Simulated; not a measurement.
# Run report: Hf35ZrS18, geometry relaxation (part 2 of 3)

Hf35ZrS18 (defect cell, 54 atoms in the cell); DFT PBE, scalar-relativistic, plane waves, PAW, spin-polarised; cutoff 420 eV, 3×3×1 k-mesh, Gaussian smearing of 0.05 eV, collinear spins. The structure derives from a Materials Project entry.

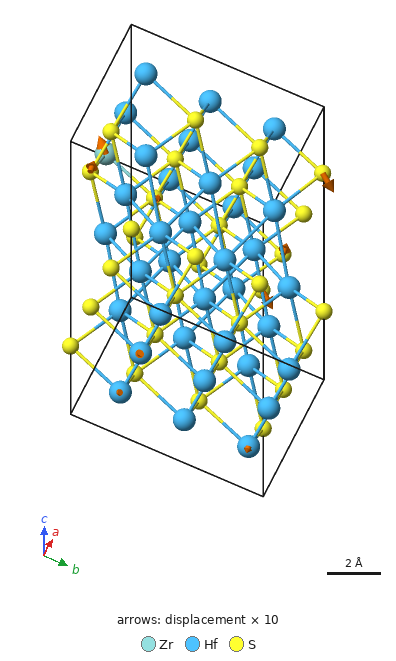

**Figure 1.** The starting structure with the displacements as orange arrows, magnified 10 times (ball-and-stick view of the cell of the calculation, seen at an oblique angle). The atom that moves furthest is S37 (0.086 Å). Largest moves by element: S 0.086 Å, Zr 0.078 Å, Hf 0.031 Å. The cell stays as it was. Among the contacts that change: Hf9–S37 2.540 → 2.628 Å, Zr1–S37 2.544 → 2.629 Å, Zr1–Hf30 3.137 → 3.054 Å, Hf25–S37 2.696 → 2.619 Å. Among the angles that change: S37–Zr1–S41 83.9° → 80.2°, Zr1–S37–Hf25 132.8° → 136.3°, Zr1–S37–Hf9 83.5° → 80.0°. The energy falls by 2.3 meV per atom in 2 geometry steps. The largest force component goes from 0.85 to 0.04 eV/Å. The line search rejected the trial step at point 1 (counted from 0) and went back. (Atoms are counted from 1 in the order of the input.)

```
SCF converged after 14 iterations
Magnetization: 0.0000 μB (515.0000 up, 515.0000 down)
Absolute magnetization: 0.0000 μB (∫|ρ↑−ρ↓|, with the PAW one-centre terms)
Spin contamination: 0.0000 ħ² per cell (⟨S²⟩ above its minimum at these occupations)
Per-site moments (μB) at R_I (Å): [(1.1536044595938964e-7, 1.0843493060319784), (-1.2831167959020777e-8, 1.0819727566284683), (-1.5358335276109575e-8, 1.0817648243960547), (-1.6905573847800365e-8, 1.081929931557463), (-1.595556542794742e-8, 1.081971072473663), (-4.3704457597033855e-9, 1.0829723672835727), (2.377591579160706e-10, 1.082070581949781), (2.1888350430445858e-9, 1.0828705210203347), (-1.2584037550469607e-8, 1.0820343894677562), (3.046378175896517e-9, 1.0820058841768352), (2.4003115340388532e-9, 1.0822112772288717), (-1.2824275240400204e-10, 1.0816962236475836), (3.6609059462822527e-9, 1.0816477677463538), (-3.151242104361639e-9, 1.082257809196015), (-3.863581733592165e-9, 1.081707319111469), (2.218295382388705e-9, 1.0819633946480218), (1.093926306340949e-8, 1.0822087031728416), (8.266172595801315e-10, 1.0819272179196704), (-1.786883800477685e-8, 1.083185236448296), (-8.283973158727424e-9, 1.0808465247392582), (1.2852557576717366e-8, 1.0809500093452526), (9.180908779196868e-9, 1.0811701738737687), (-7.614925468628344e-10, 1.0812434452770956), (4.915376182471056e-9, 1.08201035138034), (-1.0605476797354719e-8, 1.080476719536613), (-7.085238363328755e-10, 1.0824482889624458), (-6.013605955663892e-9, 1.0809095391668793), (-3.2736686566942025e-8, 1.081313418513544), (-4.5974214716028696e-10, 1.0826092914920853), (2.1548304678599843e-8, 1.081628311239418), (2.2927817798054114e-8, 1.0818339667790486), (7.039011047308108e-9, 1.0829833392368797), (-3.3660563765011666e-8, 1.0827489170477205), (-3.406083310456737e-9, 1.0824408256525628), (-6.267807452888778e-9, 1.0823854906646202), (9.137251484029748e-9, 1.0826098027403432), (4.247950244332029e-9, 1.080476719536613), (1.7951365781538277e-9, 1.0824482889624458), (8.647025355123631e-11, 1.0825316545613102), (-9.96543718348059e-10, 1.0809500093452526), (2.84803300801612e-9, 1.0808465247392582), (1.070872363764423e-9, 1.0817648243960547), (8.370596085677981e-10, 1.081929931557463), (-1.389625147637948e-10, 1.0825530385396678), (1.995290786392324e-10, 1.0817120240991167), (1.9118431213186555e-10, 1.0816962236475836), (1.235044819197842e-9, 1.081313418513544), (1.2979803327281784e-10, 1.081628311239418), (9.325860890674986e-10, 1.081707319111469), (4.651917924536561e-10, 1.0816477677463538), (1.043428619313238e-9, 1.0824886926101491), (6.340034647588332e-10, 1.08239475294704), (5.211897450783584e-12, 1.0818339667790486), (-9.457054088164107e-10, 1.0823854906646202)]
Free energy (F): -570722.832775 eV
Harris-Foulkes:  -570722.832775 eV  (|F-HF|=1.42e-8)
Internal energy: -570722.810030 eV  (E = F + TS)
E sigma→0 (E₀):  -570722.821402 eV
Entropy (-TS):   -0.022744 eV (-0.421 meV/atom)
Fermi energy:    18.382932 eV
--- Per-component energies (eV) ---
  E_band       = 559.839721
  E_kinetic    = 17126.267154
  E_local      = -197316.518397  (includes V_loc(G=0)·N_el)
  E_nonlocal   = -42969.370734
  E_hartree    = 92594.268283
  E_xc         = -12437.516366
  E_vxc        = -11119.209384  (∫ρ·V_xc dr)
  E_paw        = -256216.690819  (= ΣΔE_a)
  E_vpaw       = 49650.130812  (= ΣTr[D̂ρ^β])
  E_aug_tail   = 0.000008  (compensation charges beyond the density's cutoff)
  E_ewald      = -171503.249159
  E_smearing   = -0.022744  (= −TS)
  E_closure    = -0.000000  (closes the sum)
  Σ components = -570722.832775   (vs F -570722.832775, Δ=0.00e0)
--- Forces (eV/Å), atoms counted from 1 ---
  atom   1  Zr    -0.00164429     0.00652871    -0.04006843
  atom   2  Hf     0.00165771     0.00899775    -0.00109795
  atom   3  Hf     0.00705043    -0.00258400     0.00084673
  atom   4  Hf     0.00893993    -0.00313893     0.00420871
  atom   5  Hf     0.00341278     0.00508209     0.00628627
  atom   6  Hf     0.00346232    -0.00209463    -0.00725618
  atom   7  Hf     0.00074034    -0.00122428    -0.00257607
  atom   8  Hf     0.01013154     0.00189047     0.00203823
  atom   9  Hf     0.00207739     0.00377896    -0.00149238
  atom  10  Hf    -0.00114044    -0.00474223     0.01217866
  atom  11  Hf    -0.00612268    -0.00207242     0.01260192
  atom  12  Hf    -0.00421240    -0.00254481     0.00607736
  atom  13  Hf     0.00238395     0.00070591     0.00774800
  atom  14  Hf     0.00310812    -0.00826676     0.00535244
  atom  15  Hf    -0.00266725    -0.00605067     0.01474068
  atom  16  Hf    -0.00696185    -0.00197978     0.02034927
  atom  17  Hf    -0.00447670    -0.00084172     0.00794677
  atom  18  Hf     0.00276495    -0.00734599     0.00361922
  atom  19  Hf     0.00419031     0.00519838    -0.01032705
  atom  20  Hf    -0.00566111    -0.00167455    -0.01050797
  atom  21  Hf     0.00002231     0.00192211    -0.00711019
  atom  22  Hf     0.00242871     0.00601572    -0.00671090
  atom  23  Hf     0.00939017    -0.00132894    -0.00999822
  atom  24  Hf     0.00902607    -0.00263852    -0.00700556
  atom  25  Hf    -0.00575248     0.01176873    -0.01251072
  atom  26  Hf    -0.00264340     0.00117388    -0.01327934
  atom  27  Hf     0.00509014    -0.01058108    -0.00120453
  atom  28  Hf    -0.01892729     0.00783001     0.01341732
  atom  29  Hf    -0.00058585     0.00152185    -0.00343389
  atom  30  Hf     0.00012637    -0.01757831     0.02277024
  atom  31  Hf     0.01456375     0.01053987     0.02538152
  atom  32  Hf    -0.00320078     0.00040740     0.00155753
  atom  33  Hf    -0.00244204    -0.00948514    -0.00599049
  atom  34  Hf    -0.00285303    -0.00523432    -0.00262838
  atom  35  Hf     0.00506784    -0.00793563    -0.00075111
  atom  36  Hf    -0.00380098    -0.00163751    -0.00946915
  atom  37  S     -0.01102679    -0.01266121     0.00661847
  atom  38  S     -0.00350411     0.00338200     0.00622871
  atom  39  S     -0.00102839    -0.00160589     0.00479126
  atom  40  S      0.01359492    -0.00577293    -0.00314289
  atom  41  S      0.00328200     0.01896606    -0.00435018
  atom  42  S      0.00092379     0.00200505    -0.00064918
  atom  43  S     -0.00071419    -0.00035848     0.00565509
  atom  44  S      0.00325613     0.00027617    -0.00090325
  atom  45  S     -0.00106661     0.00571239     0.00990101
  atom  46  S     -0.00690018    -0.00106686    -0.00164528
  atom  47  S      0.00167569    -0.00176820    -0.00902044
  atom  48  S     -0.00199030     0.01079824    -0.00916964
  atom  49  S      0.00171023    -0.00121026     0.00208105
  atom  50  S     -0.00368773     0.00723632     0.00010597
  atom  51  S      0.00156541     0.00087026    -0.00683155
  atom  52  S     -0.00147844     0.00459352    -0.00508851
  atom  53  S     -0.01199509    -0.00390414    -0.00728096
  atom  54  S     -0.00515976     0.00212623    -0.00101331
  max |Σ_I F_I| component: 1.13e-5 eV/Å
--- Relaxed structure (3 steps of the walk, 2 accepted, 0 SCFs on fresh bases) ---
  F+E_penalty+E_count = -570722.83277468 eV   max|allowed force component| = 4.007e-2 eV/Å
  atoms:
    - { symbol: Zr, position: [0.22215298721339138, 0.11078986908650716, 0.8995106183466487] }
    - { symbol: Hf, position: [0.22210103127464337, 0.4446555943990233, 0.9000761489838336] }
    - { symbol: Hf, position: [0.22213200636959873, 0.7770793395944566, 0.9000398699678428] }
    - { symbol: Hf, position: [0.5560928049512508, 0.11107445903697419, 0.8999606872206414] }
    - { symbol: Hf, position: [0.5560205036470295, 0.4448022654490856, 0.899934246265063] }
    - { symbol: Hf, position: [0.5555931904049172, 0.7777036199801, 0.9000976713528854] }
    - { symbol: Hf, position: [0.8883880037917238, 0.11100481410334194, 0.9000833062243129] }
    - { symbol: Hf, position: [0.8887625785585019, 0.4443215388718108, 0.9000343666024653] }
    - { symbol: Hf, position: [0.8882590605872965, 0.7770385617084848, 0.8999850900985304] }
    - { symbol: Hf, position: [0.11137600643720422, 0.2221638641211966, 0.40017027590551896] }
    - { symbol: Hf, position: [0.11145271258754394, 0.5555248676395875, 0.4000660282165193] }
    - { symbol: Hf, position: [0.11134303087088776, 0.8888646440166602, 0.4001714447175959] }
    - { symbol: Hf, position: [0.44446745622704986, 0.2221000081762892, 0.4001554129037313] }
    - { symbol: Hf, position: [0.44463998676460786, 0.5557423321493572, 0.40005377769016953] }
    - { symbol: Hf, position: [0.4446554703461899, 0.8888687290992922, 0.399944287380562] }
    - { symbol: Hf, position: [0.7779621880678469, 0.22205668873517218, 0.40000285703199506] }
    - { symbol: Hf, position: [0.7778687419190039, 0.5554872124868571, 0.4001303936431618] }
    - { symbol: Hf, position: [0.777760006143289, 0.8888323015659063, 0.4000717946590531] }
    - { symbol: Hf, position: [0.22219852052089162, 0.11087675365915234, 0.6001375276453219] }
    - { symbol: Hf, position: [0.22235128828772097, 0.44445039765944616, 0.5997971297301881] }
    - { symbol: Hf, position: [0.22229310650010298, 0.7774725029269804, 0.5997246909237586] }
    - { symbol: Hf, position: [0.5556765127525007, 0.11092119351662473, 0.5996915863929944] }
    - { symbol: Hf, position: [0.5555342434651815, 0.44445273553006853, 0.5997308011957635] }
    - { symbol: Hf, position: [0.55544282353706, 0.777730284647237, 0.5997336177311803] }
    - { symbol: Hf, position: [0.8887914182284664, 0.11087207339654265, 0.5997555783872568] }
    - { symbol: Hf, position: [0.8889655010001947, 0.44427410552931546, 0.5998034327527726] }
    - { symbol: Hf, position: [0.8887613011049942, 0.7776527582016654, 0.5996715086458053] }
    - { symbol: Hf, position: [0.11114263146810162, 0.22222526316478797, 0.10023478928746449] }
    - { symbol: Hf, position: [0.11102432250736746, 0.5553322818306237, 0.09990938483397346] }
    - { symbol: Hf, position: [0.11095600058128868, 0.8883795701794346, 0.10014812738653256] }
    - { symbol: Hf, position: [0.4449015159281618, 0.22231403517499612, 0.1000813527915455] }
    - { symbol: Hf, position: [0.44449223018801143, 0.5552900135844291, 0.09972951549233236] }
    - { symbol: Hf, position: [0.44454441172079723, 0.8890537539521624, 0.09974424117842838] }
    - { symbol: Hf, position: [0.7780491924741917, 0.22238123392751039, 0.09991284999472985] }
    - { symbol: Hf, position: [0.7779096521185187, 0.5554652884036049, 0.09989487815685896] }
    - { symbol: Hf, position: [0.7781729580427388, 0.8889232789530181, 0.09983481308615032] }
    - { symbol: S, position: [-0.0009687320099497528, -0.0005877661904784046, 0.7496166525654996] }
    - { symbol: S, position: [5.306093302931414e-6, 0.3331229226821057, 0.7498670077307841] }
    - { symbol: S, position: [1.892739879938432e-6, 0.6665674291316337, 0.7498078854525531] }
    - { symbol: S, position: [0.33380444897573147, -0.0006971803535760922, 0.7496237013772151] }
    - { symbol: S, position: [0.333680782775028, 0.3339941836467931, 0.7497015506275024] }
    - { symbol: S, position: [0.3333889821430786, 0.6665127784394485, 0.749883278771463] }
    - { symbol: S, position: [0.6666530256568309, -0.00019618607610443384, 0.749759262050213] }
    - { symbol: S, position: [0.6666058311965568, 0.33320096186250175, 0.7498120928084103] }
    - { symbol: S, position: [0.6665533566357469, 0.6665459601455187, 0.7496480746587094] }
    - { symbol: S, position: [0.00015234331023921652, -0.00013958337154280895, 0.25033643407694517] }
    - { symbol: S, position: [0.0001977849289084288, 0.33325652542510265, 0.25012605642996605] }
    - { symbol: S, position: [6.702605245351156e-5, 0.6664159025984785, 0.25014690901311315] }
    - { symbol: S, position: [0.333463087737381, -7.112218438436868e-5, 0.25016069479169073] }
    - { symbol: S, position: [0.3335811135429916, 0.33330324737767075, 0.2502550321660044] }
    - { symbol: S, position: [0.33351877253848305, 0.6666479597572105, 0.24984182707599506] }
    - { symbol: S, position: [0.6667928194422816, -0.0001508719159768927, 0.249852796152228] }
    - { symbol: S, position: [0.6669217745087335, 0.33329670337924694, 0.2500967577397565] }
    - { symbol: S, position: [0.6668049229440565, 0.6665913443886522, 0.24990607528836337] }
--- Löwdin populations: 54 sites ---
  site symbol       q [e]    m [muB]
     0     Zr     11.7710     0.0000
     1     Hf     25.7944    -0.0000
     2     Hf     25.7943    -0.0000
     3     Hf     25.7945    -0.0000
     4     Hf     25.7944    -0.0000
     5     Hf     25.7916    -0.0000
     6     Hf     25.7943     0.0000
     7     Hf     25.7928     0.0000
     8     Hf     25.7943    -0.0000
     9     Hf     25.7936     0.0000
    10     Hf     25.7931     0.0000
    11     Hf     25.7938     0.0000
    12     Hf     25.7937     0.0000
    13     Hf     25.7925    -0.0000
    14     Hf     25.7928    -0.0000
    15     Hf     25.7929     0.0000
    16     Hf     25.7927     0.0000
    17     Hf     25.7926     0.0000
    18     Hf     25.7891    -0.0000
    19     Hf     25.7925    -0.0000
    20     Hf     25.7923     0.0000
    21     Hf     25.7923     0.0000
    22     Hf     25.7923    -0.0000
    23     Hf     25.7931     0.0000
    24     Hf     25.7926    -0.0000
    25     Hf     25.7921    -0.0000
    26     Hf     25.7924    -0.0000
    27     Hf     25.7880    -0.0000
    28     Hf     25.7929    -0.0000
    29     Hf     25.7880     0.0000
    30     Hf     25.7879     0.0000
    31     Hf     25.7943     0.0000
    32     Hf     25.7944    -0.0000
    33     Hf     25.7929    -0.0000
    34     Hf     25.7930    -0.0000
    35     Hf     25.7946     0.0000
    36      S      6.1701     0.0000
    37      S      6.1637     0.0000
    38      S      6.1638     0.0000
    39      S      6.1702    -0.0000
    40      S      6.1701     0.0000
    41      S      6.1624     0.0000
    42      S      6.1623     0.0000
    43      S      6.1635    -0.0000
    44      S      6.1624    -0.0000
    45      S      6.1630     0.0000
    46      S      6.1615     0.0000
    47      S      6.1619     0.0000
    48      S      6.1630     0.0000
    49      S      6.1631     0.0000
    50      S      6.1638     0.0000
    51      S      6.1634     0.0000
    52      S      6.1620     0.0000
    53      S      6.1638    -0.0000
  spilling = 0.004400 (of n_electrons = 1030.000000)
settings of this run that can trade accuracy for cost: output.eigenvalues: false. Do not mix this run's numbers with those of runs without the same settings; the input reference describes each key
```

The run behind this (54 atoms in its input) took 9.3 min on 8 threads of Intel Xeon Platinum 8259CL (Skylake/Cascade Lake), with a peak memory of 8.4 GiB. Launch command: `dft run input.yaml --threads 8 --pin off --max-ram 16384MiB --backend cpu --events-out ev --progress --plain --runs-dir out`. The host was shared, and the program was a development build.
